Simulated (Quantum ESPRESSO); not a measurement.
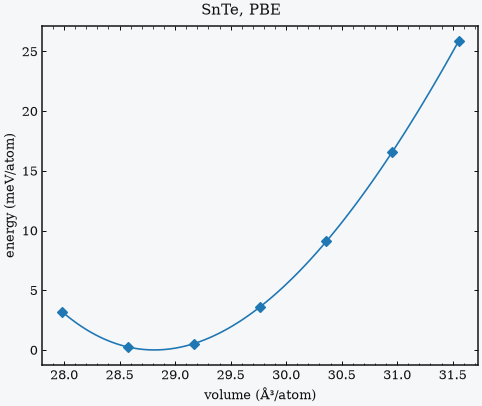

The figure shows the energy against volume for SnTe, space group Pm-3m (No. 221).

Cell as given: a = 3.905 Å, b = 3.905 Å, c = 3.905 Å, α = 90.00°, β = 90.00°, γ = 90.00°; 2 atoms.

How it was computed, with Quantum ESPRESSO 7.5: plane-wave DFT, no spin polarisation; energies at scaled volumes of the given cell, shape and fractions fixed, counted from the fit's minimum, third-order Birch-Murnaghan fit. Level: PBE.

| setting | value |
| --- | --- |
| k mesh | 7×7×7 |
| occupations | Fermi–Dirac |
| smearing width | 0.05 eV |
| potentials | SSSP 1.3 efficiency PBE |
| wave cutoff | 816.3 eV |
| density cutoff | 6531 eV |

This calculation gives: equilibrium volume 28.81 Å³/atom and bulk modulus 39.8 GPa.

Now Sn is replaced by Pb on all its sites, which gives TePb in the same structure. The second calculation uses wave cutoff 748.313 eV. Predict the effect.

The equilibrium volume rises from 28.81 to 32.00 Å³/atom (+11 %) and the bulk modulus hardly changes (39.8 and 40.3 GPa).

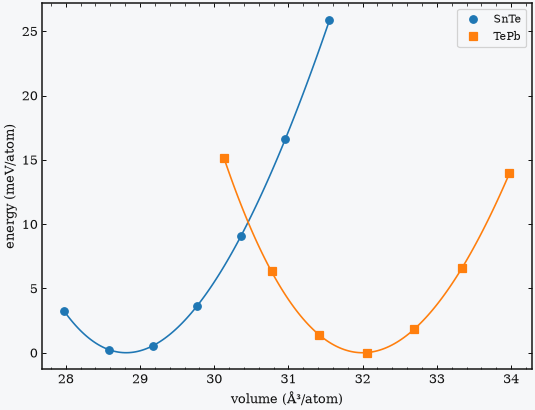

The two results together.

For TePb, limits of the calculation: spin-orbit coupling left out, heavy elements.

V0 and the bulk modulus come from third-order Birch–Murnaghan fits.

Timing: of two timed runs behind this (PBE equation of state; inputs of 2 atoms), the shorter took 3 min of wall time and the longer 5.2 min, on one thread of Arm Neoverse V1 or Intel Xeon at 2.7 GHz. Launch command: `OMP_NUM_THREADS=1 pw.x -in pw.in > pw.out`. The hosts were shared with other jobs.
